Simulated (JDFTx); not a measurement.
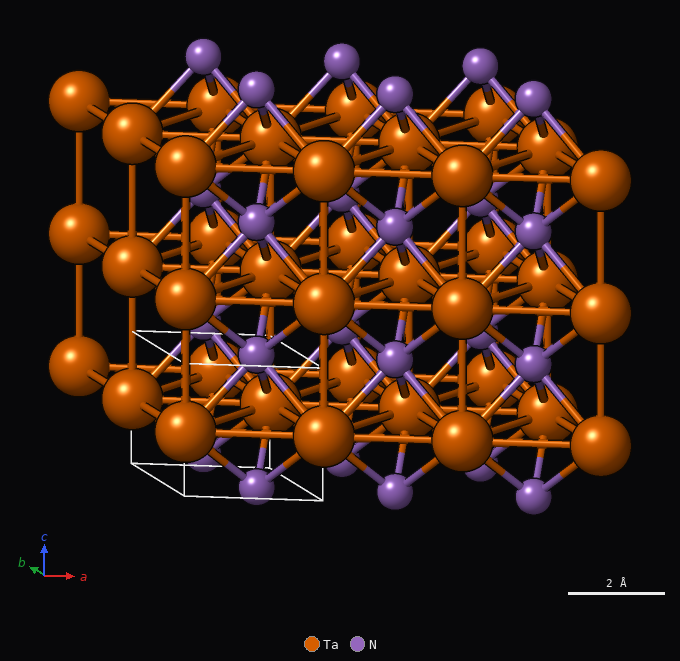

The structure as given in the input (ball-and-stick view of the cell of the calculation, repeated 3 × 2 × 3, seen slightly off an axis). Near neighbours in the crystal (not all of them lie inside the picture): Ta has 6 N at 2.13 to 2.31 Å and 8 Ta at 2.88 to 2.94 Å; N has 6 Ta at 2.13 to 2.31 Å.

# TaN: single-point calculation

TaN (2 atoms in the cell), computed with Kohn-Sham DFT of a periodic cell, PBE, PseudoDojo-SR-PBE-0.5-standard, no spin polarisation (JDFTx 1.7.0 (patched build)).

The structure derives from an entry of the Crystallography Open Database. It belongs to a series of runs on one base structure; here: atoms moved at random by about 0.05 A.

**Log**
```
*************** JDFTx 1.7.0 (patched build) ***************

Input parsed successfully to the following command list (including defaults):
[... the input with its defaults ...]

---------- Setting up symmetries ----------

Found 24 point-group symmetries of the bravais lattice
Found 1 space-group symmetries with basis
Applied RMS atom displacement 0 bohrs to make symmetries exact.

---------- Initializing the Grid ----------
R =
[      5.55202     -2.77601            0  ]
[            0      4.80819            0  ]
[            0            0      5.44808  ]
unit cell volume = 145.437
G =
[    1.13169   0.653384         -0  ]
[          0    1.30677          0  ]
[          0         -0    1.15328  ]
Minimum fftbox size, Smin = [  36  36  32  ]
Chosen fftbox size, S = [  36  36  32  ]

---------- Exchange Correlation functional ----------
Initalized PBE GGA exchange.
Initalized PBE GGA correlation.

---------- Setting up pseudopotentials ----------
Width of ionic core gaussian charges (only for fluid interactions / plotting) set to 0

Reading pseudopotential file 'pseudo/Ta.upf':
  'Ta' pseudopotential, 'PBE' functional
  Generated using ONCVPSP code by D. R. Hamann
  13 valence electrons, 4 orbitals, 8 projectors, 1001 radial grid points, with lMax = 3
    5S    l: 0   occupation:  2.0   eigenvalue: -2.682802
    5P    l: 1   occupation:  6.0   eigenvalue: -1.447891
    5D    l: 2   occupation:  3.0   eigenvalue: -0.131962
    6S    l: 0   occupation:  2.0   eigenvalue: -0.200010
  Core radius for overlap checks: 2.22 bohrs.

Reading pseudopotential file 'pseudo/N.upf':
  'N' pseudopotential, 'PBE' functional
  Generated using ONCVPSP code by D. R. Hamann
  5 valence electrons, 2 orbitals, 4 projectors, 1001 radial grid points, with lMax = 1
    2S    l: 0   occupation:  2.0   eigenvalue: -0.682907
    2P    l: 1   occupation:  3.0   eigenvalue: -0.260548
  Core radius for overlap checks: 1.31 bohrs.

Initialized 2 species with 2 total atoms.

Folded 1 k-points by 10x10x9 to 900 k-points.

---------- Setting up k-points, bands, fillings ----------
Adding inversion symmetry to k-mesh for non-inversion-symmetric unit cell.
Reduced to 452 k-points under symmetry.
Computing the number of bands and number of electrons
Calculating initial fillings.
nElectrons:  18.000000   nBands: 15   nStates: 452

----- Setting up reduced wavefunction bases (one per k-point) -----
average nbasis = 1890.639 , ideal nbasis = 1890.790

---------- Setting up ewald sum ----------
Optimum gaussian width for ewald sums = 1.869090 bohr.
Real space sum over 1331 unit cells with max indices [  5  5  5  ]
Reciprocal space sum over 2197 terms with max indices [  6  6  6  ]

---------- Allocating electronic variables ----------
Initializing wave functions:  linear combination of atomic orbitals
Note: number of bands (15) exceeds available atomic orbitals (14)
Ta pseudo-atom occupations:   s ( 2 2 )  p ( 6 )  d ( 3 )
N pseudo-atom occupations:   s ( 2 )  p ( 3 )
	FillingsUpdate:  mu: +0.755152971  nElectrons: 18.000000
LCAOMinimize: Iter:   0  F: -68.9331058498085554  |grad|_K:  2.744e-03  alpha:  1.000e+00
	FillingsUpdate:  mu: +0.757293699  nElectrons: 18.000000
LCAOMinimize: Iter:   1  F: -69.0556261024139104  |grad|_K:  8.346e-04  alpha:  2.277e-01  linmin: -5.034e-01  cgtest:  9.121e-01
LCAOMinimize: Encountered beta<0, resetting CG.
[... 8 lines of inner loops ...]
LCAOMinimize: Iter:   5  F: -69.0662168008726809  |grad|_K:  1.588e-07  alpha:  8.025e-01  linmin: -2.313e-03  cgtest:  4.861e-02
	FillingsUpdate:  mu: +0.764151119  nElectrons: 18.000000
LCAOMinimize: Iter:   6  F: -69.0662168016829412  |grad|_K:  9.179e-08  alpha:  6.319e-01  linmin:  9.502e-05  cgtest: -6.691e-04
LCAOMinimize: Converged (|Delta F|<1.000000e-06 for 2 iters).

-------- Electronic minimization -----------
Will mix electronic density at each iteration.
	FillingsUpdate:  mu: +0.764151119  nElectrons: 18.000000
	FillingsUpdate:  mu: +0.748068363  nElectrons: 18.000000
SCF: Cycle:  0   F: -69.123781729161692   dF: -5.756e-02   |Residual|: 8.665e-02   |deigs|: 7.163e-02
	FillingsUpdate:  mu: +0.745467091  nElectrons: 18.000000
SCF: Cycle:  1   F: -69.127103983575424   dF: -3.322e-03   |Residual|: 3.070e-02   |deigs|: 9.168e-03
	FillingsUpdate:  mu: +0.741375035  nElectrons: 18.000000
SCF: Cycle:  2   F: -69.127613861497082   dF: -5.099e-04   |Residual|: 1.479e-02   |deigs|: 5.469e-03
	FillingsUpdate:  mu: +0.740014066  nElectrons: 18.000000
SCF: Cycle:  3   F: -69.127671968445057   dF: -5.811e-05   |Residual|: 2.997e-03   |deigs|: 2.165e-03
	FillingsUpdate:  mu: +0.740279439  nElectrons: 18.000000
SCF: Cycle:  4   F: -69.127675262688228   dF: -3.294e-06   |Residual|: 7.635e-04   |deigs|: 5.267e-04
	FillingsUpdate:  mu: +0.740241678  nElectrons: 18.000000
SCF: Cycle:  5   F: -69.127675768313551   dF: -5.056e-07   |Residual|: 2.229e-04   |deigs|: 9.129e-05
	FillingsUpdate:  mu: +0.740234194  nElectrons: 18.000000
SCF: Cycle:  6   F: -69.127675796059705   dF: -2.775e-08   |Residual|: 1.333e-04   |deigs|: 3.580e-05
	FillingsUpdate:  mu: +0.740242491  nElectrons: 18.000000
SCF: Cycle:  7   F: -69.127675805855304   dF: -9.796e-09   |Residual|: 2.831e-05   |deigs|: 2.246e-05
	FillingsUpdate:  mu: +0.740244197  nElectrons: 18.000000
SCF: Cycle:  8   F: -69.127675806562124   dF: -7.068e-10   |Residual|: 1.226e-05   |deigs|: 2.460e-06
SCF: Converged (|Delta E|<1.000000e-08 for 2 iters).

Setting wave functions to eigenvectors of Hamiltonian
Converging empty states (this may take a while): |deigs|: 3.109e-06

# Stress tensor in Cartesian coordinates [Eh/a0^3]:
[ -0.000195728 -3.80087e-05  5.71792e-05  ]
[ -3.80087e-05  -0.00017123  1.01473e-05  ]
[  5.71792e-05  1.01473e-05 -0.000254318  ]

# Ionic positions in lattice coordinates:
ion Ta   0.011444000000000   0.008329000000000   0.483264000000000 1
ion N   0.652555000000000   0.338806000000000   0.005873000000000 1

# Forces in Cartesian coordinates:
force Ta  -0.018348325297076  -0.002578217579064   0.018418448740722 1
force N   0.018349132135134   0.002577492237608  -0.018415059389489 1

# Energy components:
   Eewald =      -61.4847907397255042
       EH =        7.8059625897631717
     Eloc =      -31.9267955812377728
      Enl =        3.6887858949313026
      Exc =      -17.9259358151000505
 Exc_core =        6.4322267964721052
       KE =       24.2828856620394653
-------------------------------------
     Etot =      -69.1276611928572891
       TS =        0.0000146137048417
-------------------------------------
        F =      -69.1276758065621237

IonicMinimize: Iter:   0  F: -69.127675806562124  |grad|_K:  1.508e-02
IonicMinimize: None of the convergence criteria satisfied after 0 iterations.

#--- Lowdin population analysis ---
# oxidation-state Ta +0.752
# oxidation-state N -0.670

Dumping 'run.eigStats' ...
	eMin: -1.779036 at state 0 ( [ +0.000000 +0.000000 +0.000000 ] spin 0 )
	HOMO: +0.737780 at state 4 ( [ +0.000000 +0.000000 +0.444444 ] spin 0 )
	mu  : +0.740243
	LUMO: +0.742292 at state 3 ( [ +0.000000 +0.000000 +0.333333 ] spin 0 )
	eMax: +1.253123 at state 154 ( [ +0.200000 +0.200000 +0.000000 ] spin 0 )
	HOMO-LUMO gap: +0.004513
	Optical gap  : +0.030254 at state 133 ( [ +0.100000 -0.100000 -0.333333 ] spin 0 )
Done!
```

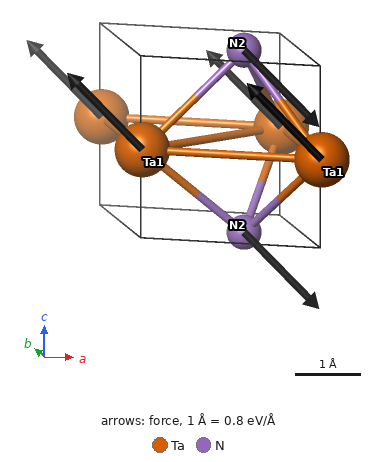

Forces on the atoms as black arrows (ball-and-stick view of the cell of the calculation, seen slightly off an axis; atoms are numbered from 1 in the order of the input). The largest act on Ta1 (1.34 eV/Å); N2 (1.34 eV/Å). The geometry is not a stationary point of this energy.

The run was set up as follows.

**Input**
```
lattice \
    5.5520153542    -2.7760076771     0.0000000000 \
    0.0000000000     4.8081863389     0.0000000000 \
    0.0000000000     0.0000000000     5.4480804173
coords-type Lattice
ion Ta     0.0114440000     0.0083290000     0.4832640000 1
ion N      0.6525550000     0.3388060000     0.0058730000 1

ion-species pseudo/Ta.upf
ion-species pseudo/N.upf
elec-cutoff 42
elec-ex-corr gga-PBE
kpoint-folding 10 10 9
elec-smearing Fermi 0.0018374661
elec-n-bands 15
electronic-SCF nIterations 100 energyDiffThreshold 1e-08
electronic-minimize nIterations 30 energyDiffThreshold 1e-7
converge-empty-states yes
forces-output-coords Cartesian

dump-name run.$VAR
dump End Ecomponents EigStats BandEigs Kpoints Forces Stress ElecDensity Dtot KEdensity
```

Launch command:
```bash
jdftx -c 1 -i TaN.in -o TaN.out
```

**Results in brief**

| quantity | value |
| --- | --- |
| outcome | converged |
| space group (tolerance 0.01 Å) | P1 (1) |
| electrons treated | 18 |
| free energy | −1881.0599 eV |
| Fermi energy | 20.143 eV |
| gap on the k-point mesh | none (metallic) |
| pressure | 6.09 GPa |
| largest force (length of the vector) | 1.343 eV/Å |
| hardware | 1 thread of Arm Neoverse V1, 24 GiB of memory available, shared host |
| wall time | 7.4 min |
| peak memory | 0.75 GiB |

**Remarks**

Spin–orbit coupling is left out, which matters for Ta. The cell is under a pressure of 6.1 GPa at this level, so it is not at its equilibrium volume.
